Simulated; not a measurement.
**CdSnF$_{6}$: density, localisation and related maps**

```
CELL_PARAMETERS angstrom
5.43223 0.00000 0.00000
-2.71611 4.70445 0.00000
0.00000 0.00001 14.66630
ATOMIC_POSITIONS crystal
F 0.28096 0.96929 0.07825
F 0.94763 0.30262 0.41158
F 0.61429 0.63595 0.74492
F 0.03071 0.31167 0.07825
F 0.69738 0.64501 0.41158
F 0.36405 0.97834 0.74492
F 0.68833 0.71904 0.07825
F 0.35499 0.05237 0.41158
F 0.02166 0.38571 0.74492
F 0.38571 0.36405 0.25508
F 0.05237 0.69738 0.58842
F 0.71904 0.03071 0.92175
F 0.63595 0.02166 0.25508
F 0.30262 0.35499 0.58842
F 0.96929 0.68833 0.92175
F 0.97834 0.61429 0.25508
F 0.64501 0.94763 0.58842
F 0.31167 0.28096 0.92175
Cd 0.33333 0.66667 0.16667
Cd 0.00000 0.00000 0.50000
Cd 0.66667 0.33333 0.83333
Sn 0.00000 0.00000 0.00000
Sn 0.66667 0.33333 0.33333
Sn 0.33333 0.66667 0.66667
```

Space group R-3.

Level of theory: DFT, PAW plane waves, PBEsol.

The density is the valence pseudo-density of a PAW calculation; it isn't the true density close to the nuclei.

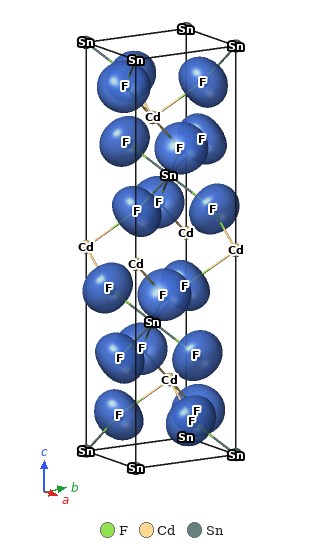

Figure 1. Isosurface of the ELF at 0.6 (blue), seen slightly off an axis. Only the valence region is drawn (cores and ρ < 0.01 e/Å³ removed). Sticks mark near contacts.

### What do the ELF domains correspond to?

The surface consists of 18 regions wrapped around F (the valence shell of each), counted in one cell of 24 atoms. Any copies at cell faces, edges or corners count once. Along the contacts the grid gives the following. Sn–F (1.98 Å): the ELF peaks at about 0.75 in the valence shell of F, 0.6 Å from its nucleus, and is about 0.20 at the midpoint: no shared electron pair shows on this line. Cd–F (2.22 Å): the ELF peaks at about 0.80 in the valence shell of F, 0.6 Å from its nucleus, and drops to about 0.10 between the two atoms (no localised pair shows between them).

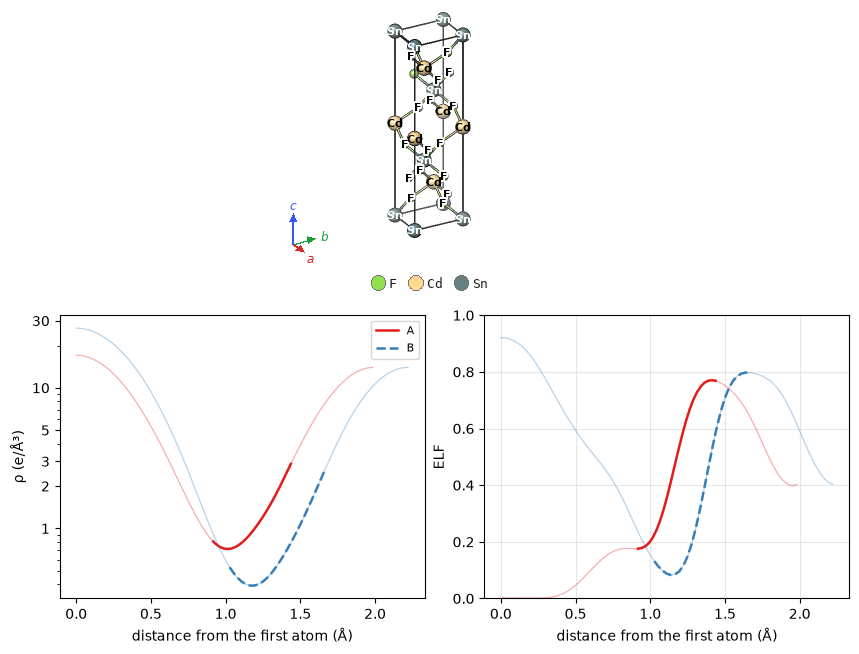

Figure 2. Valence charge density (pseudo) and electron localisation function along straight lines between neighbouring atoms. Thin, pale parts lie inside the atomic spheres. The structure is drawn too.

### Which curve belongs to which contact (Cd–F and Sn–F)? The first atom named is at distance zero.

Curve A: Sn–F (1.98 Å): ρ is about 0.72 e/Å³ halfway; the ELF peaks at about 0.75 in the valence shell of F, 0.6 Å from its nucleus, and is about 0.20 at the midpoint; no localised pair shows between them. Curve B: Cd–F (2.22 Å): ρ is about 0.42 e/Å³ halfway; the ELF peaks at about 0.80 in the valence shell of F, 0.6 Å from its nucleus, and drops to about 0.10 between the two atoms: no localised pair shows between them.

### How much charge does the calculation move between the atoms?

Electrons move from Cd and Sn towards F. Bader charges: F −0.70, Cd +1.51 and Sn +2.71 e.

### Does the calculation give a band gap?

It is gapped, with a Kohn–Sham gap of 3.9 eV on the k-point mesh, an upper bound to the gap of this method.

Run time: the run behind this (8 atoms in its input) took 1.7 min of wall time on 2 threads of Arm Neoverse V2, with a peak memory of 0.6 GiB. The command was `dft run input.yaml --threads 2 --pin off --max-ram 3584MiB --backend cpu --events-out ev --progress --plain --runs-dir out`. The host was shared, so the time is rough. The program was a development build.
